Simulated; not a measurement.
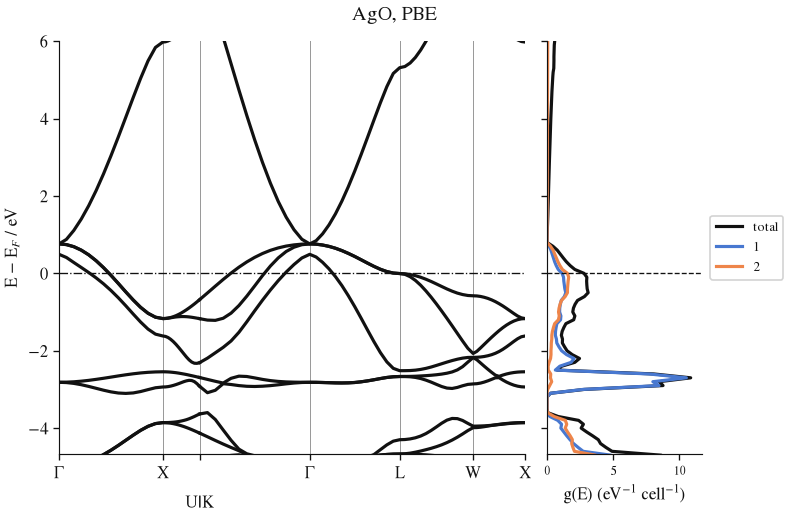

Band structure and density of states. Energies are counted from the Fermi level. The partial curves are projected on Löwdin-orthogonalised atomic shells.

System: AgO, space group F-43m, 2 atoms in the cell, AgO type.

Computed with an electronic-structure code: DFT PBE, scalar-relativistic, plane waves, PAW, no spin polarisation, 12×12×12 k mesh, 420 eV cutoff, Gaussian smearing of 0.05 eV.

### Assign each number in the legend. The candidates: Ag 4d, O 2p.

1 is Ag 4d; 2 is O 2p.

### Is there a gap at the Fermi level?

A metal: 3 bands cross the Fermi level along this path.

The electron count is odd and the run has no spin polarisation, so a magnetic state may lie lower.

Run time: the PBE single point behind this (2 atoms in its input) took 15 s on 2 threads of Arm Neoverse V2, with a peak memory of 0.34 GiB. The host was shared with other jobs. The program was a development build.
